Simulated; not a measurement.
**Zr$_{9}$CrO$_{20}$ (cell with a defect): density, localisation and related maps**

Input file:

```
crystal:
  lattice:
    - [-6.0467978929, -2.0155992976, 5.3802048105]
    - [-2.0155992976, 6.0467978929, -5.3802048105]
    - [2.0155992976, -6.0467978929, -5.3802048105]
  atoms:
    - { symbol: Cr, position: [0.4, 0.6, 0.8], spin: 3.0 }
    - { symbol: Zr, position: [0.0, 0.0, 0.0] }
    - { symbol: Zr, position: [0.2, 0.8, 0.4] }
    - { symbol: Zr, position: [0.8, 0.2, 0.6] }
    - { symbol: Zr, position: [0.6, 0.4, 0.2] }
    - { symbol: Zr, position: [0.7, 0.05, 0.15] }
    - { symbol: Zr, position: [0.3, 0.45, 0.35] }
    - { symbol: Zr, position: [0.5, 0.25, 0.75] }
    - { symbol: Zr, position: [0.1, 0.65, 0.95] }
    - { symbol: Zr, position: [0.9, 0.85, 0.55] }
    - { symbol: O, position: [0.4, 0.8011812965, 0.0011812965] }
    - { symbol: O, position: [0.0, 0.2011812965, 0.2011812965] }
    - { symbol: O, position: [0.2, 0.0011812965, 0.6011812965] }
    - { symbol: O, position: [0.8, 0.4011812965, 0.8011812965] }
    - { symbol: O, position: [0.6, 0.6011812965, 0.4011812965] }
    - { symbol: O, position: [0.8, 0.9988187035, 0.3988187035] }
    - { symbol: O, position: [0.4, 0.3988187035, 0.5988187035] }
    - { symbol: O, position: [0.6, 0.1988187035, 0.9988187035] }
    - { symbol: O, position: [0.2, 0.5988187035, 0.1988187035] }
    - { symbol: O, position: [1.0, 0.7988187035, 0.7988187035] }
    - { symbol: O, position: [0.7, 0.8488187035, 0.9488187035] }
    - { symbol: O, position: [0.3, 0.2488187035, 0.1488187035] }
    - { symbol: O, position: [0.5, 0.0488187035, 0.5488187035] }
    - { symbol: O, position: [0.1, 0.4488187035, 0.7488187035] }
    - { symbol: O, position: [0.9, 0.6488187035, 0.3488187035] }
    - { symbol: O, position: [0.7, 0.2511812965, 0.3511812965] }
    - { symbol: O, position: [0.3, 0.6511812965, 0.5511812965] }
    - { symbol: O, position: [0.5, 0.4511812965, 0.9511812965] }
    - { symbol: O, position: [0.1, 0.8511812965, 0.1511812965] }
    - { symbol: O, position: [0.9, 0.0511812965, 0.7511812965] }
  host:
    lattice:
      - [-2.0155992976, 2.0155992976, 5.3802048105]
      - [2.0155992976, -2.0155992976, 5.3802048105]
      - [2.0155992976, 2.0155992976, -5.3802048105]
    atoms:
      - { symbol: Zr, position: [0.0, 0.0, 0.0] }
      - { symbol: Zr, position: [0.75, 0.25, 0.5] }
      - { symbol: O, position: [0.7988187035, 0.7988187035, 0.0] }
      - { symbol: O, position: [0.2011812965, 0.2011812965, 0.0] }
      - { symbol: O, position: [0.9511812965, 0.4511812965, 0.5] }
      - { symbol: O, position: [0.5488187035, 0.0488187035, 0.5] }
basis:
  ecutwfc: 420
  xc_grid: 2
kpoints:
  mp_grid: { grid: [2, 2, 2], shift: [0.5, 0.5, 0.5] }
hamiltonian:
  xc: pbe
scf:
  occupations: { method: gaussian, width: 0.01 }
output:
  forces: true
  stress: false
  eigenvalues: true
  populations: true
  charged_corrections:
    defect_position: [0.4, 0.6, 0.8]
    epsilon: [[18.1445, 0.0, 0.0], [0.0, 18.1445, 0.0], [0.0, 0.0, 14.8042]]
  write_density: true
  write_potential: true
  elf: true
  volumetric_format: npy
magnetization:
  spin_polarized: true
relax:
  adjacent_minimum: "off"
  f_tol: 0.025
  max_steps: 45
```

Launched as:

```sh
dft run input.yaml --threads 4 --pin off --max-ram 10240MiB --backend cpu --events-out ev --progress --plain --runs-dir out
```

The fields are those of the run's last geometry, not of the input's.

Spin-polarised.

Level of theory: DFT PBE, scalar-relativistic, plane waves, PAW.

The density is the valence pseudo-density of a PAW calculation; it isn't the true density close to the nuclei.

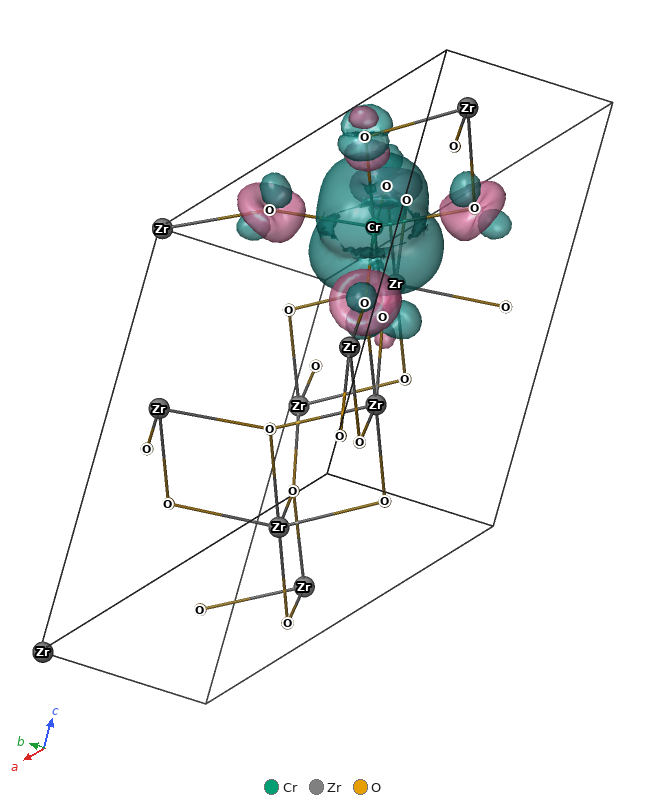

Figure 1. Isosurfaces of the spin density at +0.015 (teal) and −0.015 e/Å³ (pink), seen at an oblique angle. Sticks mark near contacts.

Question: Which atoms carry the moments, and with what signs?

Answer: The largest spin moments sit on Cr: +1.7 μB in one cell of 30 atoms: a single local moment. The cell of the calculation (30 atoms) carries 2.0 μB of net spin moment.

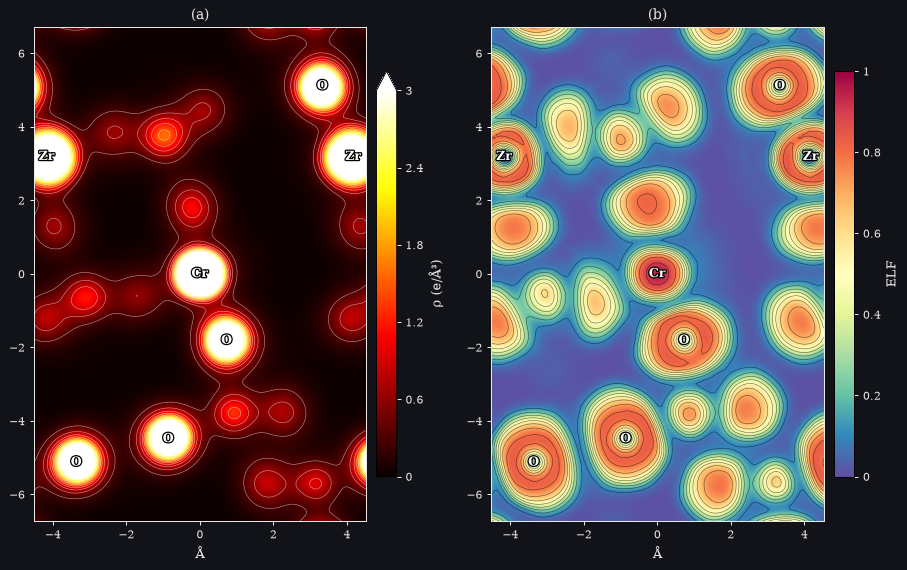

Figure 2. (a) valence pseudo-density; (b) electron localisation function on the (011) plane of the calculation cell.

Question: What do the fields say about this system?

Answer: The plane passes through Cr, Zr and O nuclei.
Atoms just off the plane (Zr, 0.8 Å away and O, 0.7 Å away) can leave unmarked features too.
Cr–O (1.96 Å): ρ is about 0.68 e/Å³ halfway; the ELF peaks at about 0.85 in the valence shell of O, 0.6 Å from its nucleus, and is about 0.20 at the midpoint: no localised pair shows between them.
Zr–O (2.10 Å): the density is about 0.67 e/Å³ at the midpoint; the ELF peaks at about 0.85 in the valence shell of O, 0.6 Å from its nucleus, and drops to about 0.20 between the two atoms: no localised pair shows between them.
Between the atoms the lowest density in this plane is 0.01 e/Å³.
The features right at Cr and Zr lie inside the PAW spheres, where the map follows smoothed inner orbitals and isn't to be read closely.

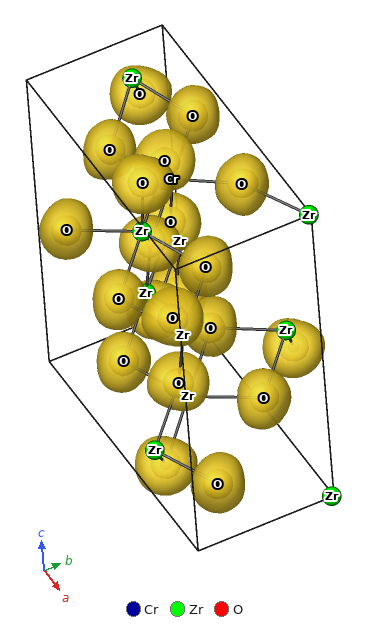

Figure 3. Isosurface of the electron localisation function at 0.75 (yellow), seen slightly off an axis. Core shells and regions of very low density are left out. Sticks mark near contacts.

Question: What do the ELF domains correspond to?

Answer: The surface consists of 20 regions wrapped around O (the valence shell of each), counted in one cell of 30 atoms. Any copies at cell faces, edges or corners count once.


 Zr–O (2.06 Å): the ELF peaks at about 0.85 in the valence shell of O, 0.6 Å from its nucleus, and drops to about 0.25 between the two atoms (no shared electron pair shows on this line).

Time and hardware: the PBE relaxation behind this (30 atoms in its input) took 2.9 min of wall time on 4 threads of Arm Neoverse V1, with a peak memory of 1.7 GiB. The machine was shared, and the program was a development build.
